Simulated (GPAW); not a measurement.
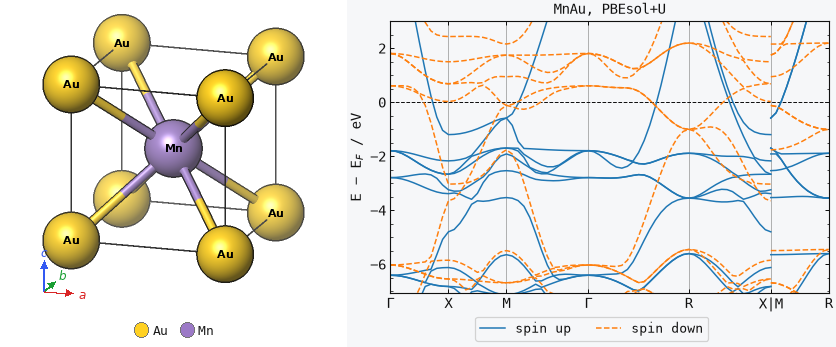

Band structure, beside the structure. Energies are counted from the Fermi level.

Input of the run:

```python
from ase import Atoms
from ase.dft.bandgap import bandgap
from ase.io import write
from ase.units import GPa
from gpaw import GPAW, PW, setup_paths

setup_paths.insert(0, '.')

atoms = Atoms(['Au', 'Mn'],
              cell=[[3.20775807, 0.0, 0.0],
                    [0.0, 3.20775807, 0.0],
                    [0.0, 0.0, 3.20775807]],
              scaled_positions=[[0.0, 0.0, 0.0],
                                [0.5, 0.5, 0.5]],
              pbc=True)
atoms.set_initial_magnetic_moments([0.0, 4.0])

calc = GPAW(mode=PW(600),
            xc='PBEsol',
            kpts={'size': (8, 8, 8), 'gamma': True},
            occupations={'name': 'fermi-dirac', 'width': 0.05},
            setups={'Au': ':d,8.0'},
            nbands=26,
            convergence={'density': 1e-05, 'energy': 1e-05},
            maxiter=150,
            txt='gpaw.txt')
atoms.calc = calc
energy = atoms.get_potential_energy()
forces = atoms.get_forces()
stress = atoms.get_stress()
calc.write('gs.gpw')
write('result.traj', atoms)
print(f'Energy: {energy:.6f} eV')
print('Forces (eV/A):')
print(forces.round(4))
print('Stress (GPa):', (stress / GPa).round(3))
print('Moments:', calc.get_magnetic_moments().round(3))
print('Fermi level:', round(calc.get_fermi_level(), 4), 'eV')
print(f'Gap: {bandgap(calc)[0]:.4f} eV, direct: {bandgap(calc, direct=True)[0]:.4f} eV')

path = atoms.cell.bandpath('GXMGRX,MR', npoints=80, eps=1e-4)
bs_calc = calc.fixed_density(kpts=path, symmetry='off', nbands=38,
                             convergence={'bands': 'CBM+6.0', 'eigenstates': 1e-6}, txt='bands.txt')
bs = bs_calc.band_structure()
bs.write('bs.json')
print(f'Gap on the path: {bandgap(bs_calc)[0]:.4f} eV')
```

System: CsCl-type MnAu, space group Pm-3m, 2 atoms in the cell.

Computed with GPAW: PBEsol, Au d U = 8 eV, PAW data sets generated in the run's folder for this functional, collinear spin, ferromagnetic start, no spin-orbit coupling, 8×8×8 k mesh, 600 eV cutoff, Fermi-Dirac smearing of 0.05 eV.

Is there a gap at the Fermi level?

Answer. A metal: 2 spin-up and 2 spin-down bands cross the Fermi level along this path.

On which lines of the path do bands cross the Fermi level?

Answer. Bands cross the Fermi level on every line of the path.

Which levels at Γ lie nearest to the Fermi level?

Answer. At Γ the nearest levels lie 1.79 eV below and 0.61 eV above the Fermi level.

The run ends ferromagnetic, with 4.11 μB a cell. The U is typed as a test and isn't derived for this compound. Spin-orbit coupling is left out, which matters for Au. The magnetic state is the one that this start led to; another may lie lower. The k mesh is thin for a metal, so its Fermi level is uncertain. The cell is at −4 GPa in this functional. The cell comes from a database of computed structures, and whether it is the stable form of this composition wasn't checked. Bands are joined in order of energy, so crossings between the computed points show as kinks or gaps.

Time and hardware: the PBEsol+U band structure behind this (2 atoms in its input) took 71 s of wall time on one thread of Arm Neoverse V2. The host was shared with other jobs, which can slow a run.
